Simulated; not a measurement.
Here is a crystal structure:

```yaml
crystal:
  lattice:
    - [4.79900, 0.00000, 0.00000]
    - [0.00000, 4.79900, 0.00000]
    - [0.00000, 0.00000, 4.79900]
  atoms:
    - { symbol: La, position: [0.00000, 0.00000, 0.00000] }
    - { symbol: Tl, position: [0.00000, 0.50000, 0.50000] }
    - { symbol: Tl, position: [0.50000, 0.00000, 0.50000] }
    - { symbol: Tl, position: [0.50000, 0.50000, 0.00000] }
```

Question: Give a crystallographic description of this input.

Answer: Chemical formula LaTl3. It belongs to space group Pm-3m (No. 221) and has a primitive cubic lattice. In terms of structure types, this is Cu₃Au (L1₂) type. Counting shared atoms by their share gives 1 La, 3 Tl, or 4 atoms. About every La there are twelve Tl in a cuboctahedral arrangement at 3.39 Å. Each Tl has eight Tl and four La in a cuboctahedral arrangement (3.39 Å to Tl, 3.39 Å to La). The bonds build a three-dimensional framework.

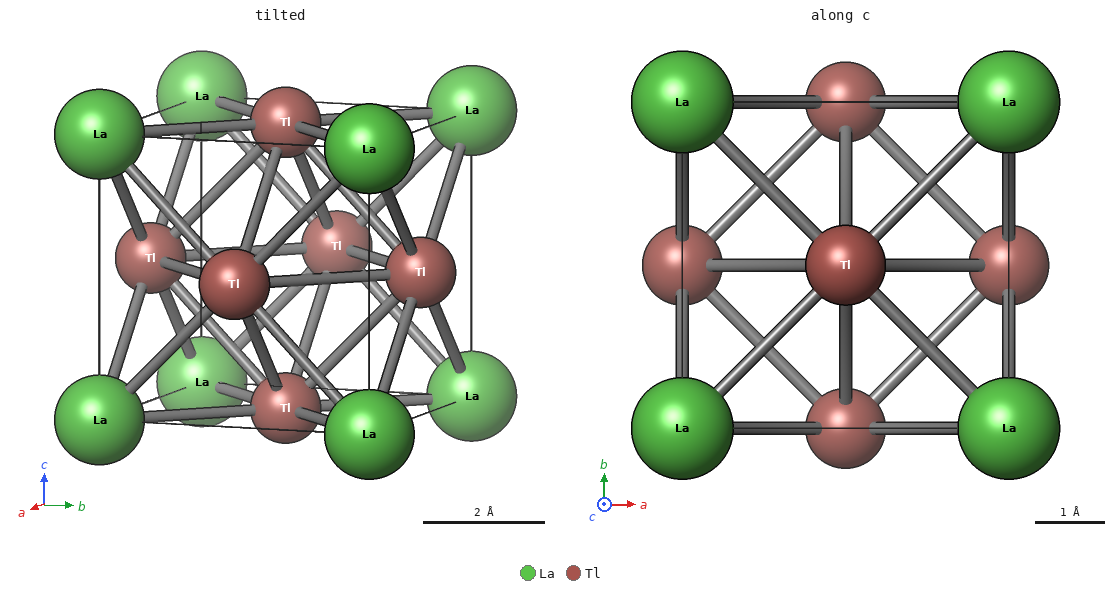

An orthographic ball-and-stick view of the structure, slightly off an axis and along the c axis. The conventional unit cell is outlined; an atom on or near a face, edge or corner is repeated at each equivalent position. Colours: lanthanum green, thallium brown.

The initial geometry was a structure as deposited in the Crystallography Open Database. Earlier steps of the study may have refined or changed the cell and positions. It went into a calculation with the program.

The run behind this (4 atoms in its input) needed 33 s (wall time) on one thread of Arm Neoverse V2, with a peak memory of 0.65 GiB. Command: `dft run input.yaml --threads 1 --pin off --max-ram 4096MiB --backend cpu --events-out ev --progress --plain --runs-dir out`. The host was shared, and the program was a development build.
